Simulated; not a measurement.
Here is a crystal structure:

Space group Fm-3m (No. 225). a = 4.048 Å, b = 4.048 Å, c = 4.048 Å, α = 90.00°, β = 90.00°, γ = 90.00°
```json
{"atom": "Li", "site": "4a", "symmetry": "m-3m", "x": "0.0000", "y": "0.0000", "z": "0.0000"}
```

Question: Give a crystallographic description of this input.

Answer: The element is lithium. It is face-centred cubic, space group Fm-3m (No. 225). Its structure type: face-centred cubic (Cu type). The cell holds four atoms. The Li atoms are each bonded to twelve Li in a cuboctahedral arrangement at 2.86 Å. The bonds build a three-dimensional framework.

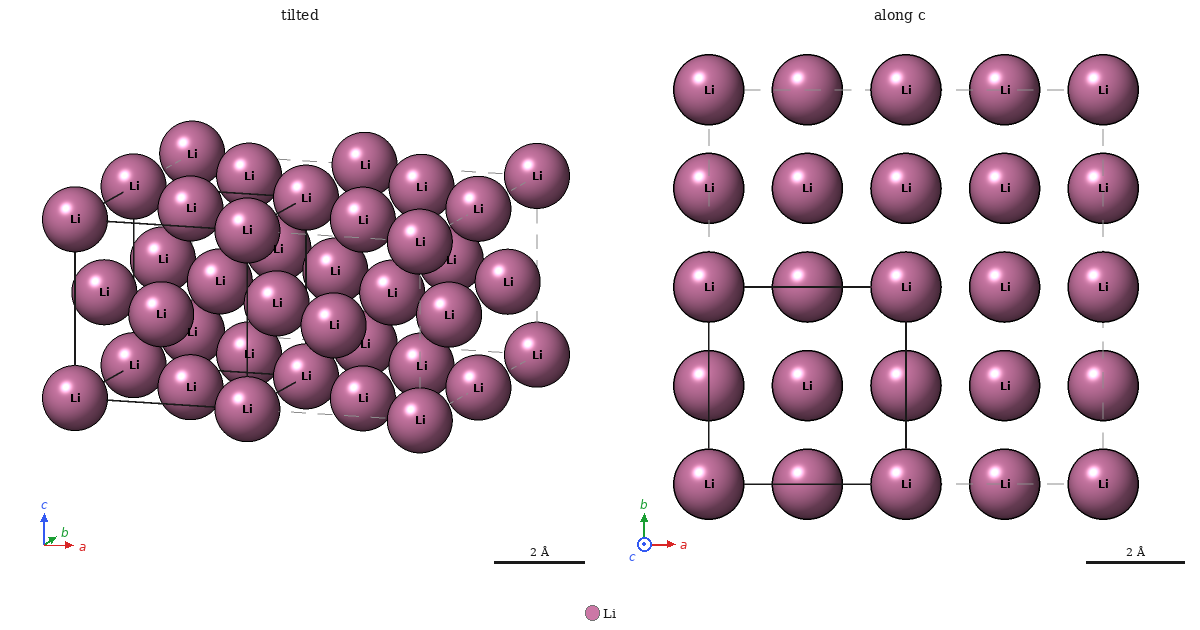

Spheres-only representation of a periodic structure, projected slightly off an axis and along the c axis. A block of 2×2×1 cells is shown, with one conventional unit cell in solid outline. Colours: lithium pink.

It goes back to a structure based on an entry of the Crystallography Open Database. The cell was then strained or its atoms displaced on purpose. It went into a calculation with the program.

Cost: the PBE+D3(BJ) single point behind this took 1.6 s of wall time on one thread of Arm Neoverse V1. The command was `dft run input.yaml --threads 1 --pin off --max-ram 2560MiB --backend cpu --events-out ev --progress --plain --runs-dir out`. The host was shared, so the time is rough. The program was a development build.
